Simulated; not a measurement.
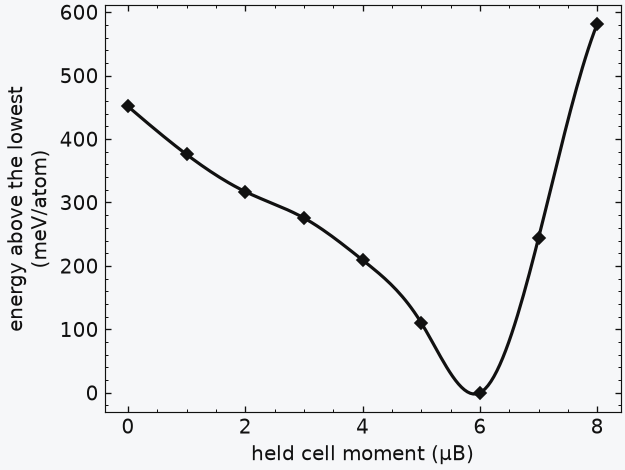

The plot gives the computed energy above the lowest against held cell moment for CrBrO, space group Pmmn (No. 59).

Structure:
```
Cr Br O
1.0
     3.23200    0.00000    0.00000
     0.00000    3.86300    0.00000
     0.00000    0.00000    8.36000
Cr Br O
2 2 2
Direct
  0.50000 0.50000 0.10200
  0.00000 0.00000 0.89800
  0.00000 0.50000 0.32000
  0.50000 0.00000 0.68000
  0.00000 0.50000 0.96500
  0.50000 0.00000 0.03500
```

Calculation: fixed-spin-moment curve at fixed atoms: the total collinear moment of the cell is held, energies count from the lowest point of the curve, pressure is positive in compression; plane-wave DFT of a periodic cell. Level: PBEsol, collinear spin.

- cell charge: 0 e
- exact exchange fraction: 0
- potentials: PAW default
- wave cutoff: 420 eV
- k mesh: 12x10x4
- k shift: none
- occupation rule: Gaussian
- occupation width: 0.01 eV

From this curve and the settings, what does the calculation give for the pressure and largest site moment at the same points?

The pressure goes from −5.0 GPa at held cell moment 0 μB to 7.7 GPa at 8 μB, not monotonically, and changes sign near 5 μB. The largest site moment rises from 0.000 μB at held cell moment 0 μB to 2.687 μB at 8 μB.

```json
{"held cell moment (μB)": "0", "pressure (GPa)": "-5.0", "largest site moment (μB)": "0.000"}
{"held cell moment (μB)": "1", "pressure (GPa)": "-2.3", "largest site moment (μB)": "0.396"}
{"held cell moment (μB)": "2", "pressure (GPa)": "-1.3", "largest site moment (μB)": "0.786"}
{"held cell moment (μB)": "3", "pressure (GPa)": "-2.2", "largest site moment (μB)": "1.204"}
{"held cell moment (μB)": "4", "pressure (GPa)": "-2.2", "largest site moment (μB)": "1.630"}
{"held cell moment (μB)": "5", "pressure (GPa)": "-1.0", "largest site moment (μB)": "2.028"}
{"held cell moment (μB)": "6", "pressure (GPa)": "1.0", "largest site moment (μB)": "2.390"}
{"held cell moment (μB)": "7", "pressure (GPa)": "4.1", "largest site moment (μB)": "2.552"}
{"held cell moment (μB)": "8", "pressure (GPa)": "7.7", "largest site moment (μB)": "2.687"}
```

Note: one run started without moments.

Run times: 9 timed runs behind this (PBEsol single point; inputs of 6 atoms) took 35 to 81 s of wall time each (median 53 s), on one thread of Intel Xeon at 2.6 GHz (Ice Lake). Launch command: `dft run input.yaml --threads 1 --pin off --max-ram 2560MiB --backend cpu --events-out ev --progress --plain --runs-dir out`. The hosts were shared with other jobs. The program was a development build.
